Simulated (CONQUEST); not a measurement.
# A series of single points on PbF$_{2}$

System: PbF$_{2}$ (Fm-3m, 6 atoms in the cell).
Method: Kohn-Sham DFT of a periodic cell, PBE, PseudoDojo NC LDA, no spin polarisation (CONQUEST 1.3).

The 7 runs differ only in the geometry, by an even scaling of the cell at fixed fractional positions. The structure derives from an entry of the Crystallography Open Database.

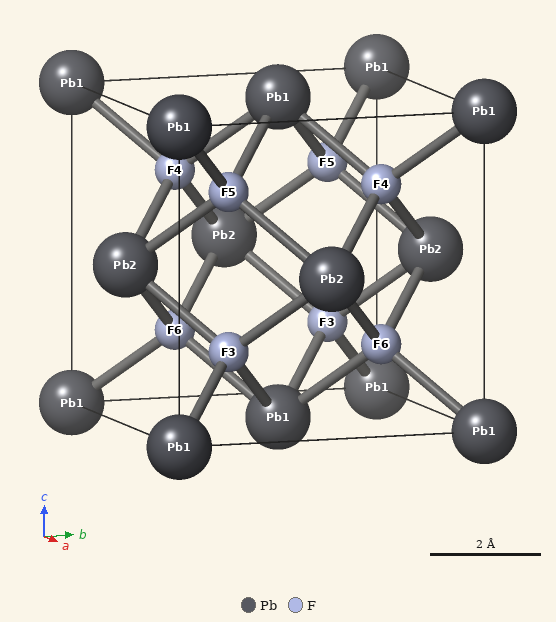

Figure 1. The structure of run 4 (ball-and-stick view of the cell 2 times as large as that of the calculation, set on its symmetry axes, seen slightly off an axis; atoms are numbered from 1 in the order of the input).

**Input of run 4**
```
IO.Title PbF2
IO.Coordinates coords.dat
IO.FractionalAtomicCoords F
IO.Iprint 2
IO.Iprint_init 1
General.NumberOfSpecies 2
General.PseudopotentialType hamann
General.FunctionalType 101
General.DifferentFunctional T
AtomMove.TypeOfRun static
AtomMove.FullStress T
Grid.PointsAlongX 48
Grid.PointsAlongY 48
Grid.PointsAlongZ 64
DM.SolutionMethod diagon
Diag.MPMesh T
Diag.GammaCentred T
Diag.MPMeshX 5
Diag.MPMeshY 5
Diag.MPMeshZ 4
Diag.kT 0.00367493
minE.SCTolerance 1e-6
SC.MaxIters 100
IO.AtomChargeOutput T
%block ChemicalSpeciesLabel
1 207.200 Pb
2 19.000 F
%endblock
```

Command:
```bash
Conquest
```

Lattice vectors (Å) and fractional positions of run 4:
```
   4.191248    0.000000    0.000000
   0.000000    4.191248    0.000000
   0.000000    0.000000    5.927320
Pb  0.000000  0.000000  0.000000
Pb  0.500000  0.500000  0.500000
F   0.000000  0.500000  0.250000
F   0.500000  0.000000  0.750000
F   0.000000  0.500000  0.750000
F   0.500000  0.000000  0.250000
```

Run 3 has the same physical settings and fractional positions; its lattice vectors (Å) are:
```
   4.163118    0.000000    0.000000
   0.000000    4.163118    0.000000
   0.000000    0.000000    5.887538
```

**Results, with one run withheld**

| run | volume per atom (Å³) | free energy per atom, from the lowest run given (meV) | pressure (GPa) | gap on the mesh (eV) |
| --- | --- | --- | --- | --- |
| 1 | 16.313 | 35.24 | 8.12 | 4.42 |
| 2 | 16.660 | 20.03 | 5.88 | 4.43 |
| 3 | 17.007 | ? | ? | ? |
| 4 | 17.354 | 3.00 | 2.16 | 4.43 |
| 5 | 17.701 | 0.00 | 0.64 | 4.43 |
| 6 | 18.048 | 0.34 | −0.91 | 4.42 |
| 7 | 18.395 | 3.80 | −2.23 | 4.41 |

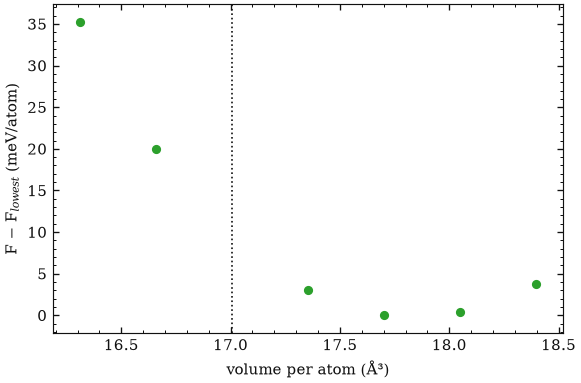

Figure 2. Free energy per atom of the runs given; the dotted line marks run 3.

Estimate the energy of run 3 from the others.

A cubic polynomial in V^(−2/3) (the Birch–Murnaghan form), fitted to the 6 runs given, misses them by at most 0.08 meV per atom. With x = V^(−2/3) − 0.14901 Å⁻², it reads F = 2.5139 + 2190.1 x + 4.4175e+05 x² + 4.609e+05 x³ (meV per atom). At run 3 it gives 9.48 meV per atom, and the run itself gives 9.50. The slope of the fit gives a pressure −dF/dV of 3.93 GPa there, and the run prints 3.89 GPa. The fit has its minimum at 17.830 Å³ per atom, where V d²F/dV² gives 75.2 GPa: the bulk modulus at this level, since symmetry fixes the shape and the positions.

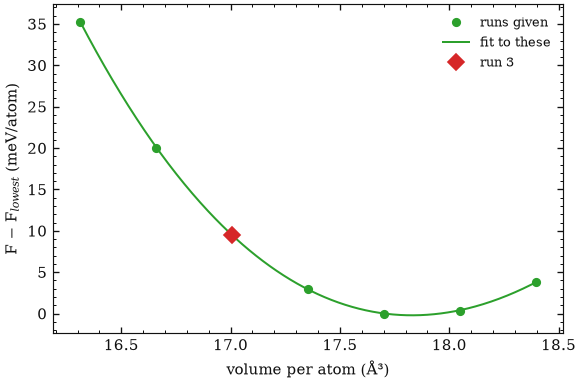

Figure 3. The fit and the withheld run.

**Some lines of the output (run 3)**
```
[...]
      Using Fermi-Dirac smearing
          DFT Total Energy                 :      -239.518460532152915 Ha
          DFT Total Energy                 :      -239.655037873876779 Ha
          Free Energy (E-TS)               :      -239.689315894793509 Ha
          DFT Total Energy                 :      -239.688252411376595 Ha
          DFT Total Energy                 :      -239.688390964187704 Ha
          DFT Total Energy                 :      -239.688556497773106 Ha
          DFT Total Energy                 :      -239.688570050725161 Ha
          DFT Total Energy                 :      -239.688576946984142 Ha
          DFT Total Energy                 :      -239.688576960141575 Ha
      |* DFT total energy        =      -239.688576960141575 Ha
    force: Average pressure:      3.88684510 GPa
```

Notes: Also noted for this run: read_and_write: Functional in input file differs to pseudopotential but proceeding: 101 -1012. Points of doubt noted for this run: potential of other functional. Spin–orbit coupling is left out, which matters for Pb. With a small basis of atomic orbitals these values can differ much from converged plane-wave results.

Cost: 7 timed runs behind this (PBE equation of state) took 33 to 36 s of wall time each (median 34 s), on one thread of AMD EPYC 9R45 (Zen 5). The hosts were shared, so the times are rough.
